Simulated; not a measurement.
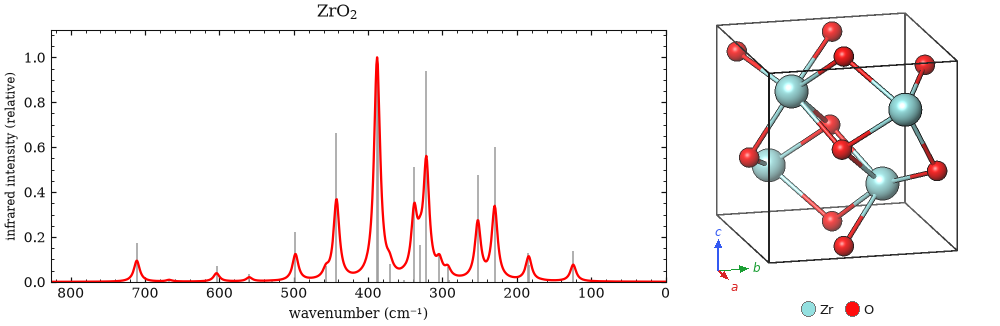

Method: perturbation theory at the zone centre of a relaxed insulator, optical modes (intensities summed over a level), dielectric tensors and Born charges, a negative frequency is imaginary, spin-unpolarised plane waves. Level: PBEsol.

- periodic directions: 3
- potentials: PAW
- wave cutoff: 420 eV
- k mesh: 4×4×4

The given structure:
```
Zr O
1.0
     5.25671    0.00000    0.00000
     0.00000    5.05009    0.00000
     0.00000    0.00000    5.07050
Zr O
4 8
Cartesian
  5.0919 3.7006 3.8165
  0.1648 1.3495 1.2812
  2.4635 1.3495 3.8165
  2.7932 3.7006 1.2812
  3.3267 4.6964 4.5195
  1.9300 0.3537 1.9842
  0.6983 0.3537 4.5195
  4.5584 4.6964 1.9842
  4.0369 2.3322 -0.0001
  1.2198 2.7179 2.5352
  1.4086 2.7179 -0.0001
  3.8482 2.3322 2.5352
```

**Figure.** Infrared spectrum of the zone-centre phonons for ZrO₂, space group Pca2_1 (No. 29). Lines are broadened by Lorentzians of 9.4 cm⁻¹ full width; the spectrum is scaled to its strongest line. These are zero-field (TO) frequencies; inactive modes don't show. The conventional cell is drawn beside the plot.

The strongest infrared line is at 388.6 cm⁻¹, followed by 321.7 (94 % of it), 387.1 (89 % of it) and 442.5 (66 % of it).

The PBEsol phonon run behind this took 3.5 min of wall time on 4 threads of Arm Neoverse V1, with a peak memory of 1.8 GiB. Command: `dft run input.yaml --threads 4 --pin off --max-ram 7372MiB --backend cpu --events-out ev --progress --plain --runs-dir out`. The host was shared, and the program was a development build.
